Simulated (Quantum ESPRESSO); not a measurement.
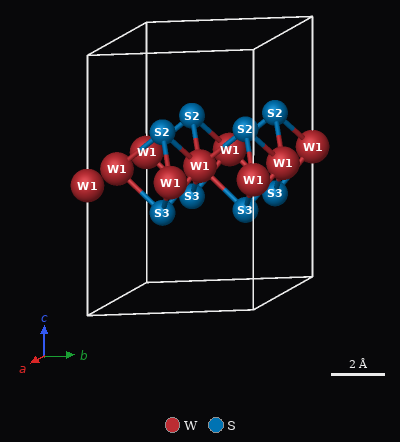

**Figure 1.** The structure as given in the input (ball-and-stick view of the 2 × 2 repeat of the cell, with the vacuum cut short, seen slightly off an axis; atoms are numbered from 1 in the order of the input). An atom can appear more than once, as a periodic image.

**Single-point calculation, with input and output: WS2 (part 1 of 2)**

System: WS2 (3 atoms in the cell).
Method: Kohn-Sham DFT of a periodic cell, r2SCAN, SG15 PBE 1.2, no spin polarisation (Quantum ESPRESSO 7.5).

The structure derives from a Materials Project entry. The volume is scaled by 1.02.

Input:
```
&CONTROL
  calculation = 'scf'
  prefix = 'pwscf'
  outdir = './tmp'
  pseudo_dir = './pseudo'
  tstress = .true.
  disk_io = 'nowf'
/
&SYSTEM
  ibrav = 0
  nat = 3
  ntyp = 2
  ecutwfc = 75
  nbnd = 28
  input_dft = 'r2scan'
  occupations = 'smearing'
  smearing = 'fd'
  degauss = 0.00367493
  nosym = .true.
  nr1 = 36
  nr2 = 36
  nr3 = 192
/
&ELECTRONS
  conv_thr = 1d-08
  electron_maxstep = 120
  mixing_beta = 0.5
/
ATOMIC_SPECIES
W    183.8400 W_ONCV_PBE-1.2.upf
S     32.0600 S_ONCV_PBE-1.2.upf
CELL_PARAMETERS angstrom
   3.2045998594    0.0000000000    0.0000000000
  -1.6022999297    2.7752648871    0.0000000000
   0.0000000000    0.0000000000   17.0628366442
ATOMIC_POSITIONS crystal
W      0.0000000000    0.0000000000    0.0000000000
S      0.3333333333    0.6666666667    0.0920005100
S      0.3333333333    0.6666666667    0.9079994900
K_POINTS automatic
4 4 1 0 0 0
```

Run as:
```bash
OMP_NUM_THREADS=1 mpirun -n 4 pw.x -in pw.in > pw.out
```

The program's output:
```
This program is part of the open-source Quantum ESPRESSO suite
     for quantum simulation of materials; please cite
         "P. Giannozzi et al., J. Phys.:Condens. Matter 21 395502 (2009);
         "P. Giannozzi et al., J. Phys.:Condens. Matter 29 465901 (2017);
         "P. Giannozzi et al., J. Chem. Phys. 152 154105 (2020);
          URL
     in publications or presentations arising from this work. More details at

     IMPORTANT: XC functional enforced from input :
     Exchange-correlation= R2SCAN
                           (   0   0   0   0   0 497 498)
     Any further DFT definition will be discarded
     Please, verify this is what you really want

     Subspace diagonalization in iterative solution of the eigenvalue problem:
     a serial algorithm will be used

     --------------------
     sticks:   dense  smooth     PW     G-vecs:    dense   smooth      PW
     Min         188     188     60                22459    22459    3950
     Max         190     190     61                22472    22472    3965
     Sum         757     757    241                89865    89865   15819

     Using Slab Decomposition

     bravais-lattice index     =            0
     lattice parameter (alat)  =       6.0558  a.u.
     unit-cell volume          =    1024.0616 (a.u.)^3
     number of atoms/cell      =            3
     number of atomic types    =            2
     number of electrons       =        40.00
     number of Kohn-Sham states=           28
     kinetic-energy cutoff     =      75.0000  Ry
     charge density cutoff     =     300.0000  Ry
     scf convergence threshold =      1.0E-08
     mixing beta               =       0.5000
     number of iterations used =            8  plain     mixing
     Exchange-correlation= R2SCAN
                           (   0   0   0   0   0 497 498)

     celldm(1)=   6.055816  celldm(2)=   0.000000  celldm(3)=   0.000000
     celldm(4)=   0.000000  celldm(5)=   0.000000  celldm(6)=   0.000000

     crystal axes: (cart. coord. in units of alat)
               a(1) = (   1.000000   0.000000   0.000000 )
               a(2) = (  -0.500000   0.866025   0.000000 )
               a(3) = (   0.000000   0.000000   5.324483 )

     reciprocal axes: (cart. coord. in units 2 pi/alat)
               b(1) = (  1.000000  0.577350 -0.000000 )
               b(2) = (  0.000000  1.154701  0.000000 )
               b(3) = (  0.000000 -0.000000  0.187812 )

     PseudoPot. # 1 for W  read from file:
     W_ONCV_PBE-1.2.upf
     Pseudo is Norm-conserving, Zval = 28.0
     Generated using ONCVPSP code by D. R. Hamann
     Using radial grid of  602 points,  8 beta functions with:
                l(1) =   0
                l(2) =   0
                l(3) =   1
                l(4) =   1
                l(5) =   2
                l(6) =   2
                l(7) =   3
                l(8) =   3

     PseudoPot. # 2 for S  read from file:
     S_ONCV_PBE-1.2.upf
     Pseudo is Norm-conserving, Zval =  6.0
     Generated using ONCVPSP code by D. R. Hamann
     Using radial grid of  602 points,  4 beta functions with:
                l(1) =   0
                l(2) =   0
                l(3) =   1
                l(4) =   1

     atomic species   valence    mass     pseudopotential
     W                28.00   183.84000     W ( 1.00)
     S                 6.00    32.06000     S ( 1.00)

     No symmetry found

   Cartesian axes

     site n.     atom                  positions (alat units)
         1        W      tau(   1) = (   0.0000000   0.0000000   0.0000000  )
         2        S      tau(   2) = (  -0.0000000   0.5773503   0.4898551  )
         3        S      tau(   3) = (  -0.0000000   0.5773503   4.8346276  )

     number of k points=    10  Fermi-Dirac smearing, width (Ry)=  0.0037
                       cart. coord. in units 2pi/alat
        k(    1) = (   0.0000000   0.0000000   0.0000000), wk =   0.1250000
        k(    2) = (   0.0000000   0.2886751   0.0000000), wk =   0.2500000
        k(    3) = (   0.0000000  -0.5773503   0.0000000), wk =   0.1250000
        k(    4) = (   0.2500000   0.1443376   0.0000000), wk =   0.2500000
        k(    5) = (   0.2500000   0.4330127   0.0000000), wk =   0.2500000
        k(    6) = (   0.2500000  -0.4330127   0.0000000), wk =   0.2500000
        k(    7) = (   0.2500000  -0.1443376   0.0000000), wk =   0.2500000
        k(    8) = (  -0.5000000  -0.2886751   0.0000000), wk =   0.1250000
        k(    9) = (  -0.5000000   0.0000000   0.0000000), wk =   0.2500000
        k(   10) = (  -0.5000000  -0.8660254   0.0000000), wk =   0.1250000

     Dense  grid:    89865 G-vectors     FFT dimensions: (  36,  36, 192)

     WARNING: libxc functional with ID  497 depends
      on external parameters: check the user_guide of
      QE if you need to modify them or to check their
      default values.

     WARNING: libxc functional with ID  498 depends
      on external parameters: check the user_guide of
      QE if you need to modify them or to check their
      default values.

     Initial potential from superposition of free atoms

     starting charge      39.9123, renormalised to      40.0000

     negative rho (up,down):  2.154E-04 0.000E+00
     Starting wfcs are random

     Self-consistent Calculation

     iteration #  1     ecut=    75.00 Ry     beta= 0.50
     Davidson diagonalization with overlap
     c_bands:  2 eigenvalues not converged
     c_bands:  1 eigenvalues not converged
     c_bands:  2 eigenvalues not converged
     c_bands:  4 eigenvalues not converged
     c_bands:  2 eigenvalues not converged
     c_bands:  5 eigenvalues not converged
     c_bands:  2 eigenvalues not converged
     c_bands:  4 eigenvalues not converged
     c_bands:  3 eigenvalues not converged
     c_bands:  3 eigenvalues not converged
     ethr =  1.00E-02,  avg # of iterations = 60.0

     total energy              =    3691.72084789 Ry
     estimated scf accuracy    <   46791.45060382 Ry

     iteration #  2     ecut=    75.00 Ry     beta= 0.50
     Davidson diagonalization with overlap
     c_bands:  1 eigenvalues not converged
     c_bands:  2 eigenvalues not converged
     ethr =  1.00E-02,  avg # of iterations = 37.3

     total energy              =    -920.99110255 Ry
     estimated scf accuracy    <   13433.71241738 Ry

     iteration #  3     ecut=    75.00 Ry     beta= 0.50
     Davidson diagonalization with overlap
     ethr =  1.00E-02,  avg # of iterations =  9.3

     total energy              =    -730.48225487 Ry
     estimated scf accuracy    <    5466.96918354 Ry

     iteration #  4     ecut=    75.00 Ry     beta= 0.50
     Davidson diagonalization with overlap
     ethr =  1.00E-02,  avg # of iterations =  8.5

     total energy              =    -646.45765032 Ry
     estimated scf accuracy    <    2660.12578064 Ry

     iteration #  5     ecut=    75.00 Ry     beta= 0.50
     Davidson diagonalization with overlap
     ethr =  1.00E-02,  avg # of iterations =  7.4

     total energy              =    -620.46882519 Ry
     estimated scf accuracy    <    1290.24780832 Ry

     iteration #  6     ecut=    75.00 Ry     beta= 0.50
     Davidson diagonalization with overlap
     ethr =  1.00E-02,  avg # of iterations =  2.2

     total energy              =    -574.76203822 Ry
     estimated scf accuracy    <     764.20200541 Ry

     iteration #  7     ecut=    75.00 Ry     beta= 0.50
     Davidson diagonalization with overlap
     ethr =  1.00E-02,  avg # of iterations =  5.0

     negative rho (up,down):  2.884E-02 0.000E+00

     total energy              =    -595.73115496 Ry
     estimated scf accuracy    <      75.91168719 Ry

     iteration #  8     ecut=    75.00 Ry     beta= 0.50
     Davidson diagonalization with overlap
     ethr =  1.00E-02,  avg # of iterations =  3.2

     negative rho (up,down):  5.719E-02 0.000E+00

     total energy              =    -596.76727448 Ry
     estimated scf accuracy    <      82.48663936 Ry

     iteration #  9     ecut=    75.00 Ry     beta= 0.50
     Davidson diagonalization with overlap
     ethr =  1.00E-02,  avg # of iterations =  2.0

     negative rho (up,down):  1.467E-01 0.000E+00

     total energy              =    -597.65118120 Ry
     estimated scf accuracy    <      85.32225990 Ry

     iteration # 10     ecut=    75.00 Ry     beta= 0.50
     Davidson diagonalization with overlap
     ethr =  1.00E-02,  avg # of iterations =  2.3

     negative rho (up,down):  1.711E-01 0.000E+00

     total energy              =    -607.16336770 Ry
     estimated scf accuracy    <      93.78917547 Ry

     iteration # 11     ecut=    75.00 Ry     beta= 0.50
     Davidson diagonalization with overlap
     ethr =  1.00E-02,  avg # of iterations =  9.3

     negative rho (up,down):  1.692E-01 0.000E+00

     total energy              =    -625.13869543 Ry
     estimated scf accuracy    <    1569.47550188 Ry

     iteration # 12     ecut=    75.00 Ry     beta= 0.50
     Davidson diagonalization with overlap
     ethr =  1.00E-02,  avg # of iterations =  2.0

     negative rho (up,down):  1.494E+00 0.000E+00

     total energy              =    -552.18611596 Ry
     estimated scf accuracy    <    1504.61073646 Ry

     iteration # 13     ecut=    75.00 Ry     beta= 0.50
     Davidson diagonalization with overlap
     ethr =  1.00E-02,  avg # of iterations = 13.1

     negative rho (up,down):  2.362E+00 0.000E+00

     total energy              =    -576.54687544 Ry
     estimated scf accuracy    <      64.15814102 Ry

     iteration # 14     ecut=    75.00 Ry     beta= 0.50
     Davidson diagonalization with overlap
     ethr =  1.00E-02,  avg # of iterations =  7.3

     negative rho (up,down):  2.651E+00 0.000E+00

     total energy              =    -584.10253831 Ry
     estimated scf accuracy    <      26.67831091 Ry

     iteration # 15     ecut=    75.00 Ry     beta= 0.50
     Davidson diagonalization with overlap
     ethr =  1.00E-02,  avg # of iterations =  2.2

     negative rho (up,down):  2.421E+00 0.000E+00

     total energy              =    -582.13680374 Ry
     estimated scf accuracy    <      13.91368825 Ry

     iteration # 16     ecut=    75.00 Ry     beta= 0.50
     Davidson diagonalization with overlap
     ethr =  1.00E-02,  avg # of iterations =  2.9

     negative rho (up,down):  2.311E+00 0.000E+00

     total energy              =    -582.33276268 Ry
     estimated scf accuracy    <       3.29075605 Ry

     iteration # 17     ecut=    75.00 Ry     beta= 0.50
     Davidson diagonalization with overlap
     ethr =  8.23E-03,  avg # of iterations =  2.9

     negative rho (up,down):  1.968E+00 0.000E+00

     total energy              =    -583.23534394 Ry
     estimated scf accuracy    <       6.52469156 Ry

     iteration # 18     ecut=    75.00 Ry     beta= 0.50
     Davidson diagonalization with overlap
     ethr =  8.23E-03,  avg # of iterations =  1.7

     negative rho (up,down):  1.478E+00 0.000E+00

     total energy              =    -582.96758733 Ry
     estimated scf accuracy    <      15.03330490 Ry

     iteration # 19     ecut=    75.00 Ry     beta= 0.50
     Davidson diagonalization with overlap
     ethr =  8.23E-03,  avg # of iterations =  2.0

     negative rho (up,down):  1.163E+00 0.000E+00
```

Timing: the r2SCAN single point behind this (3 atoms in its input) took 5.3 min on 4 MPI ranks of Arm Neoverse V1. The host was shared with other jobs.
